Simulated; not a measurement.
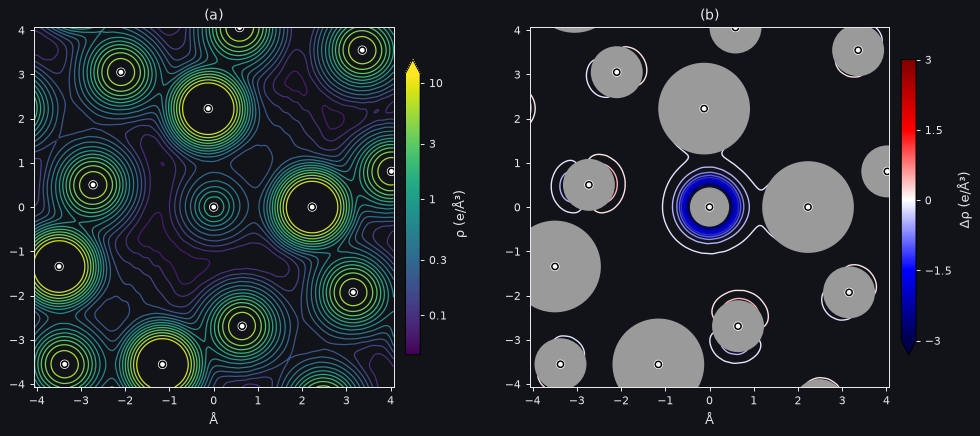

A point defect in HfO2, in a 48-site supercell (relaxed): (a) valence pseudo-density and (b) its difference from the perfect crystal, on a plane through the defect site (centre) and two of its neighbours; periodic copies of the defect may show near the edges. Circles mark nuclei; grey discs cover the cores in (b).

Host space group P2_12_12; k mesh 2×2×2, Gaussian smearing of 0.05 eV; spin-polarised. The host cell comes from a database of computed structures, not from a measurement. Periodic copies of the defect are only 8.7 Å apart, so its states may overlap. The defect started at one place with small seeded moments; other sites and spin states weren't tried.

The calculation used DFT PBE, scalar-relativistic, plane waves, PAW.

> Which defect is it: an oxygen vacancy, interstitial Li or H on an oxygen site?

H on an oxygen site: the site holds an atom whose density differs from that of its host twins. Counted by group (filled d shells left out), the cell holds 5 valence electrons fewer than the perfect one, and no moment. The electron count is odd, yet no moment remains: both spins share partly filled bands (by smearing, or filled at some k-points only), which isn't shown to be the ground state.

Run times: 3 timed runs behind this (inputs of 48 atoms) took 25 s to 13 min of wall time each, on 4 threads of Arm Neoverse V1. Launch command: `dft run input.yaml --threads 4 --pin off --max-ram 10240MiB --backend cpu --events-out ev --progress --plain --runs-dir out`. The machines were shared, so the times are rough. The program was a development build.
